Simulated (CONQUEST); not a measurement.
Run report: Li, molecular dynamics (part 1 of 2)

- system: Li (2 atoms in the cell)
- method: Kohn-Sham DFT of a periodic cell, PBEint, PseudoDojo NC PBEsol, no spin polarisation (CONQUEST 1.3)

The structure derives from an entry of the Crystallography Open Database.

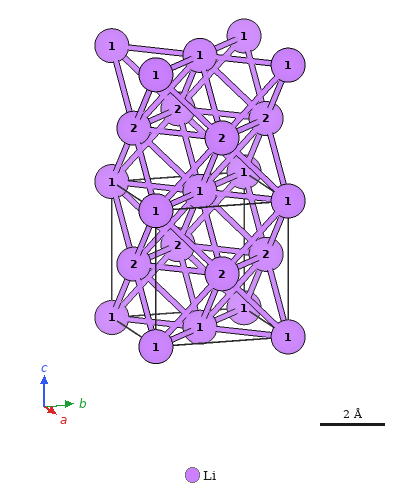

Fig. 1: The starting structure (ball-and-stick view of the cell 2 times as large as that of the calculation, set on its symmetry axes, repeated 1 × 1 × 2, seen slightly off an axis; atoms are numbered from 1 in the order of the input). Near neighbours in the crystal (not all of them lie inside the picture): Li has 12 Li at 3.11 Å.

**The input**
```
IO.Title Li
IO.Coordinates coords.dat
IO.FractionalAtomicCoords T
IO.Iprint 2
IO.Iprint_init 1
General.NumberOfSpecies 1
General.PseudopotentialType hamann
General.FunctionalType -60062
General.DifferentFunctional T
AtomMove.TypeOfRun md
Grid.GridCutoff 80
DM.SolutionMethod diagon
Diag.MPMesh T
Diag.GammaCentred T
Diag.MPMeshX 9
Diag.MPMeshY 9
Diag.MPMeshZ 6
Diag.kT 0.01469973
minE.SCTolerance 1e-5
Basis.MultisiteSF T
Multisite.LFD T
Multisite.Smear T
SC.MaxIters 100
IO.AtomChargeOutput T
AtomMove.NumSteps 20
AtomMove.WriteExtXYZ T
AtomMove.OutputFreq 1
AtomMove.WriteXSF F
AtomMove.IonTemperature 1000
AtomMove.Timestep 2
MD.Ensemble nvt
General.RNGSeed 387
MD.Thermostat svr
MD.tauT 50
%block ChemicalSpeciesLabel
1 6.940 Li
%endblock
%block Li
Atom.NumberOfSupports 2
Atom.MultisiteRange 6.5
Atom.LFDRange 6.5
%endblock
```

Hardware: 1 thread of Intel Xeon (Granite Rapids), 64 GiB of memory available, shared host.

Command:
```bash
Conquest
```

**Output**
```
Simulation cell dimensions:     5.8848 a0 x     5.8848 a0 x     8.3224 a0

      Atomic coordinates (a0)
         Atom         X         Y         Z  Species
            1    0.0000    0.0000    0.0000        1
            2    2.9424    2.9424    4.1612        1

         Monkhorst-Pack mesh:   9 x   9 x   6 gamma-centred
        This calculation includes non-local pseudopotentials,
         with a maximum core radius of     10.20098956

    Job title: Li
    Job to be run: NVT MD run for    20 steps
      Initial ion temperature:  1000.000K

    Ground state search:
      Support functions represented with PAO basis
      Multi-site SFs used with local filter diagonalisation
      Non-spin-polarised electrons
      Solving for the K matrix using diagonalisation
      Using Fermi-Dirac smearing

    Integration grid size:     24 x   24 x   36

    Integration grid spacing:  0.245 a0 x 0.245 a0 x 0.231 a0

    Number of species:  1
    --------------------------------------------------------
    |   #  mass (au)  Charge (e)  SF Rad (a0)  NSF  Label  |
    --------------------------------------------------------
    |   1      6.940       3.000       16.701    2  Li     |
    --------------------------------------------------------

          PAOs are contracted to multi-site support functions
          SCF tolerance:                 0.00001000
          SCF iterations:               100

    LibXC version:  6. 2. 2
    Using the GGA functional PBE for hybrid interfaces
    Using the GGA functional PBE for hybrid interfaces

           radial cut-off to be used is taken to be max PAO cut-off radius for this species:   10.200990

           greatest ang. mom. for making density from PAOs:  1
    Minimum blocs/proc is      324. Maximum blocs/proc is      324
    set_atom_dens: In set_atomic_density, electrons :       6.000000000000
 matrix_size & matrix_size_padH =            4           4
    Init_SFcoeff: Time for making initial multi-site SF coeffficients:           3.41309200 ms

    Screened ion int: energy:      -7.081452906349 Ha

    md_run: starting MD run with     20 steps
    init_md: MD ensemble is nvt
    init_vel: initial kinetic energy is    1000.000 K
    init_thermo: starting
    init_thermo: Thermostat type: svr
    init_thermo: Extended system: F
    init_thermo:Target temperature        T_ext =    1000.00
    init_thermo:Coupling time period      tau_T =      50.00
    init_baro:Barostat type:   none
    init_baro:Extended system: F
      PulayMixSC: Starting Pulay mixing, A_up =  0.500 A_dn =  0.500
      PulayMixSC: Spin non-polarised calculation.
          Harris-Foulkes Energy            :       -14.315975961609599 Ha
          Free Energy (E-TS)               :       -14.327344487776996 Ha
      PulayMixSC: Pulay iteration     1 residual:              0.21957E-02
          Harris-Foulkes Energy            :       -14.315684590097854 Ha
          Free Energy (E-TS)               :       -14.327055970179524 Ha
      PulayMixSC: Pulay iteration     2 residual:              0.10389E-02
          Harris-Foulkes Energy            :       -14.315585246915077 Ha
          Free Energy (E-TS)               :       -14.326959495602180 Ha
      PulayMixSC: Pulay iteration     3 residual:              0.25726E-04
          Harris-Foulkes Energy            :       -14.315584819490372 Ha
          Free Energy (E-TS)               :       -14.326959182099205 Ha
      PulayMixSC: Pulay iteration     4 residual:              0.70531E-06
      PulayMixSC: Reached SCF tolerance of  0.70531E-06 after      4 iterations
      | Number of electrons      =         6.000055
      | GS Energy as E-(1/2)TS   =       -14.321272000794789 Ha
      | Free Energy as E-TS      =       -14.326959182099205 Ha
      |* Harris-Foulkes energy   =       -14.315584819490372 Ha
      |* DFT total energy        =       -14.315584819472534 Ha

      force: Maximum force :        0.00000000(Ha/a0) on atom         1 in z direction
      force: Force Residual:        0.00000000 Ha/a0
      force: Total stress:         -0.29836561    -0.29836561    -0.24335972 GPa
      force: Average pressure:      0.28003031 GPa

      get_E_and_F: Change in energy during last step of electronic optimisation:  0.42742E-06

    MD step:      0 KE:         0.00950030 Ha IntEnergy:         -14.31558482 Ha TotalEnergy:         -14.30608452 Ha
    Ionic temperature       :   1000.00000000 K
    write_md_data: starting

    md_run: iteration     1
    integrate_pt: first call
    update_pos_and_box: starting

    Screened ion int: energy:      -7.081191864129 Ha

      PulayMixSC: Starting Pulay mixing, A_up =  0.500 A_dn =  0.500
      PulayMixSC: Spin non-polarised calculation.
          Harris-Foulkes Energy            :       -14.315488533662339 Ha
          Free Energy (E-TS)               :       -14.326851528054309 Ha
      PulayMixSC: Pulay iteration     1 residual:              0.60602E-04
          Harris-Foulkes Energy            :       -14.315487436129755 Ha
          Free Energy (E-TS)               :       -14.326850637826830 Ha
      PulayMixSC: Pulay iteration     2 residual:              0.18824E-04
          Harris-Foulkes Energy            :       -14.315487154421749 Ha
          Free Energy (E-TS)               :       -14.326850420239589 Ha
      PulayMixSC: Pulay iteration     3 residual:              0.41436E-05
      PulayMixSC: Reached SCF tolerance of  0.41436E-05 after      3 iterations
      | Number of electrons      =         6.000046
      | GS Energy as E-(1/2)TS   =       -14.321168787330668 Ha
      | Free Energy as E-TS      =       -14.326850420239589 Ha
      |* Harris-Foulkes energy   =       -14.315487154421749 Ha
      |* DFT total energy        =       -14.315487153738104 Ha

      force: Maximum force :        0.00112284(Ha/a0) on atom         1 in y direction
      force: Force Residual:        0.00125366 Ha/a0
      force: Total stress:         -0.34622618    -0.31374568    -0.28960068 GPa
      force: Average pressure:      0.31652418 GPa

      get_E_and_F: Change in energy during last step of electronic optimisation:  0.28171E-06
    integrate_pt: second call

    MD step:      1 KE:         0.00941148 Ha IntEnergy:         -14.31548715 Ha TotalEnergy:         -14.30607567 Ha
    Ionic temperature       :    990.65139446 K
    Maximum force:               0.00112284 Ha/a0
    Force Residual:              0.00125366 Ha/a0
    Energy change:               0.00009767 Ha
    Conserved quantity H'   :    -14.30607567 Ha
    Components of conserved quantity
    Kinetic energy          :      0.00941148 Ha
    Potential energy        :    -14.31548715 Ha
    SVR energy              :     -0.00662812 Ha

      Simulation cell dimensions:     5.8848 a0 x     5.8848 a0 x     8.3224 a0

      Atomic coordinates (a0)
         Atom         X         Y         Z  Species
            1    0.0244    5.8183    8.3115        1
            2    2.9180    3.0089    4.1721        1
    get_T_and_KE: KE:     0.012726 Ha
    get_T_and_KE: T:   1339.488880 K
    get_P_and_stress:  P:     1.182556 GPa
    get_P_and_stress: PV:     0.000000 Ha
    write_md_data: starting

    md_run: iteration     2
    integrate_pt: first call
    update_pos_and_box: starting

    Screened ion int: energy:      -7.080246747030 Ha

      PulayMixSC: Starting Pulay mixing, A_up =  0.500 A_dn =  0.500
      PulayMixSC: Spin non-polarised calculation.
          Harris-Foulkes Energy            :       -14.315161637318035 Ha
          Free Energy (E-TS)               :       -14.326481649808160 Ha
      PulayMixSC: Pulay iteration     1 residual:              0.83996E-04
          Harris-Foulkes Energy            :       -14.315159412639311 Ha
          Free Energy (E-TS)               :       -14.326479925215766 Ha
      PulayMixSC: Pulay iteration     2 residual:              0.31200E-04
          Harris-Foulkes Energy            :       -14.315159674315828 Ha
          Free Energy (E-TS)               :       -14.326480346780261 Ha
      PulayMixSC: Pulay iteration     3 residual:              0.66168E-05
      PulayMixSC: Reached SCF tolerance of  0.66168E-05 after      3 iterations
      | Number of electrons      =         6.000043
      | GS Energy as E-(1/2)TS   =       -14.320820010548044 Ha
      | Free Energy as E-TS      =       -14.326480346780261 Ha
      |* Harris-Foulkes energy   =       -14.315159674315828 Ha
      |* DFT total energy        =       -14.315159670668638 Ha

      force: Maximum force :        0.00214361(Ha/a0) on atom         1 in y direction
      force: Force Residual:        0.00246807 Ha/a0
      force: Total stress:         -0.37796174    -0.22117273    -0.39655213 GPa
      force: Average pressure:      0.33189554 GPa

      get_E_and_F: Change in energy during last step of electronic optimisation: -0.26168E-06
    integrate_pt: second call

    MD step:      2 KE:         0.01242312 Ha IntEnergy:         -14.31515967 Ha TotalEnergy:         -14.30273655 Ha
    Ionic temperature       :   1307.65635077 K
    Maximum force:               0.00214361 Ha/a0
    Force Residual:              0.00246807 Ha/a0
    Energy change:               0.00032748 Ha
    Conserved quantity H'   :    -14.30936467 Ha
    Components of conserved quantity
    Kinetic energy          :      0.01242312 Ha
    Potential energy        :    -14.31515967 Ha
    SVR energy              :     -0.00934376 Ha

      Simulation cell dimensions:     5.8848 a0 x     5.8848 a0 x     8.3224 a0

      Atomic coordinates (a0)
         Atom         X         Y         Z  Species
            1    0.0525    5.7416    8.2990        1
            2    2.8899    3.0856    4.1845        1
    get_T_and_KE: KE:     0.013781 Ha
    get_T_and_KE: T:   1450.580330 K
    get_P_and_stress:  P:     1.269753 GPa
    get_P_and_stress: PV:     0.000000 Ha
    write_md_data: starting

    md_run: iteration     3
    integrate_pt: first call
    update_pos_and_box: starting

    Screened ion int: energy:      -7.078551119607 Ha

      PulayMixSC: Starting Pulay mixing, A_up =  0.500 A_dn =  0.500
      PulayMixSC: Spin non-polarised calculation.
          Harris-Foulkes Energy            :       -14.314600469408234 Ha
          Free Energy (E-TS)               :       -14.325842192206277 Ha
[... 52 further cycles ...]
      PulayMixSC: Pulay iteration     3 residual:              0.44270E-05
      PulayMixSC: Reached SCF tolerance of  0.44270E-05 after      3 iterations
      | Number of electrons      =         6.000061
      | GS Energy as E-(1/2)TS   =       -14.299223846088736 Ha
      | Free Energy as E-TS      =       -14.302163314109668 Ha
      |* Harris-Foulkes energy   =       -14.296284378067805 Ha
      |* DFT total energy        =       -14.296284373172579 Ha

      force: Maximum force :        0.00573352(Ha/a0) on atom         2 in x direction
      force: Force Residual:        0.00779839 Ha/a0
      force: Total stress:         -1.23799890     7.52785566    -5.60198672 GPa
      force: Average pressure:     -0.22929001 GPa

      get_E_and_F: Change in energy during last step of electronic optimisation: -0.25194E-05
    integrate_pt: second call

    MD step:     17 KE:         0.00193588 Ha IntEnergy:         -14.29628438 Ha TotalEnergy:         -14.29434850 Ha
    Ionic temperature       :    203.77051632 K
    Maximum force:               0.00573352 Ha/a0
    Force Residual:              0.00779839 Ha/a0
    Energy change:               0.00028291 Ha
    Conserved quantity H'   :    -14.29852442 Ha
    Components of conserved quantity
    Kinetic energy          :      0.00193588 Ha
    Potential energy        :    -14.29628438 Ha
    SVR energy              :     -0.00536870 Ha

      Simulation cell dimensions:     5.8848 a0 x     5.8848 a0 x     8.3224 a0

      Atomic coordinates (a0)
         Atom         X         Y         Z  Species
            1    0.2854    4.9365    8.2903        1
            2    2.6570    3.8906    4.1932        1
    get_T_and_KE: KE:     0.002532 Ha
    get_T_and_KE: T:    266.546247 K
    get_P_and_stress:  P:    -0.056957 GPa
    get_P_and_stress: PV:     0.000000 Ha
    write_md_data: starting

    md_run: iteration    18
    integrate_pt: first call
    update_pos_and_box: starting

    Screened ion int: energy:      -7.043275266543 Ha

      PulayMixSC: Starting Pulay mixing, A_up =  0.500 A_dn =  0.500
      PulayMixSC: Spin non-polarised calculation.
          Harris-Foulkes Energy            :       -14.296037242692670 Ha
          Free Energy (E-TS)               :       -14.301942154372869 Ha
      PulayMixSC: Pulay iteration     1 residual:              0.21988E-03
          Harris-Foulkes Energy            :       -14.296038469724538 Ha
          Free Energy (E-TS)               :       -14.301942146164238 Ha
      PulayMixSC: Pulay iteration     2 residual:              0.10351E-03
          Harris-Foulkes Energy            :       -14.296040716322800 Ha
          Free Energy (E-TS)               :       -14.301943374626790 Ha
      PulayMixSC: Pulay iteration     3 residual:              0.51096E-05
      PulayMixSC: Reached SCF tolerance of  0.51096E-05 after      3 iterations
      | Number of electrons      =         6.000063
      | GS Energy as E-(1/2)TS   =       -14.298992045474794 Ha
      | Free Energy as E-TS      =       -14.301943374626790 Ha
      |* Harris-Foulkes energy   =       -14.296040716322800 Ha
      |* DFT total energy        =       -14.296040709514211 Ha

      force: Maximum force :        0.00573301(Ha/a0) on atom         2 in x direction
      force: Force Residual:        0.00765273 Ha/a0
      force: Total stress:         -1.33700943     7.70913083    -5.79019469 GPa
      force: Average pressure:     -0.19397557 GPa

      get_E_and_F: Change in energy during last step of electronic optimisation: -0.22466E-05
    integrate_pt: second call

    MD step:     18 KE:         0.00231323 Ha IntEnergy:         -14.29604072 Ha TotalEnergy:         -14.29372749 Ha
    Ionic temperature       :    243.49022290 K
    Maximum force:               0.00573301 Ha/a0
    Force Residual:              0.00765273 Ha/a0
    Energy change:               0.00024366 Ha
    Conserved quantity H'   :    -14.29909618 Ha
    Components of conserved quantity
    Kinetic energy          :      0.00231323 Ha
    Potential energy        :    -14.29604072 Ha
    SVR energy              :     -0.00530101 Ha

      Simulation cell dimensions:     5.8848 a0 x     5.8848 a0 x     8.3224 a0

      Atomic coordinates (a0)
         Atom         X         Y         Z  Species
            1    0.2801    4.9039    8.3050        1
            2    2.6623    3.9233    4.1785        1
    get_T_and_KE: KE:     0.002279 Ha
    get_T_and_KE: T:    239.927981 K
    get_P_and_stress:  P:    -0.038853 GPa
    get_P_and_stress: PV:     0.000000 Ha
    write_md_data: starting

    md_run: iteration    19
    integrate_pt: first call
    update_pos_and_box: starting

    Screened ion int: energy:      -7.042427571015 Ha
```

Cost: the PBEint dynamics run behind this took 1.7 min on one thread of Intel Xeon 6975P-C (Granite Rapids). The machine was shared, so the time is rough.
